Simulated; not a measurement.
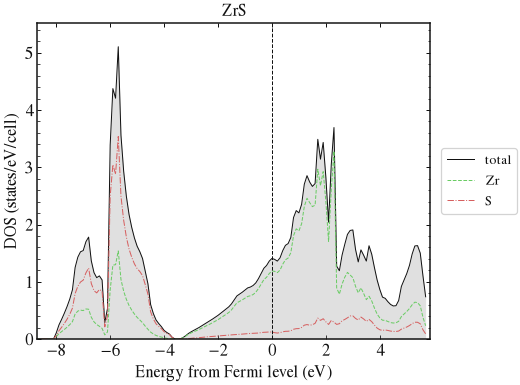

Density of states. Energies are counted from the Fermi level. The partial curves are projected on Löwdin-orthogonalised atomic shells.

System: rocksalt ZrS, space group Fm-3m (No. 225), 2 atoms in the primitive cell; cubic a = 5.250 Å.

Method: PBEsol, Zr d U = 1 eV, built-in PAW, no spin polarisation, no spin-orbit coupling, 9×9×9 k mesh in the self-consistent step, 420 eV cutoff, Fermi-Dirac smearing of 0.05 eV.

### Metal or insulator, and how many states lie at the Fermi level?

It is a metal. The density of states at the Fermi level is about 1.4 per eV and cell (mean within 0.25 eV), or 0.68 per atom.

### Which states dominate at the Fermi level?

By projected weight, the states within 0.3 eV of the Fermi level are Zr almost alone.

### Where is the tallest peak in the window, and which states make it?

The tallest peak in the window is at −5.7 eV; by projected weight it is S (70 %) and Zr (30 %).

The density of states comes from the program's own step for it, whose mesh and broadening can differ from those of the self-consistent step. The PAW data sets were made with another functional. The cell is at −6 GPa in this functional.

Run time: the run behind this (2 atoms in its input) took 2.5 s (wall time) on 2 threads of Intel Xeon 6975P-C (Granite Rapids), with a peak memory of 0.33 GiB. Command: `dft run input.yaml --threads 2 --pin off --max-ram 5632MiB --backend cpu --events-out ev --progress --plain --runs-dir out`. The host was shared, so the time is rough. The program was a development build.
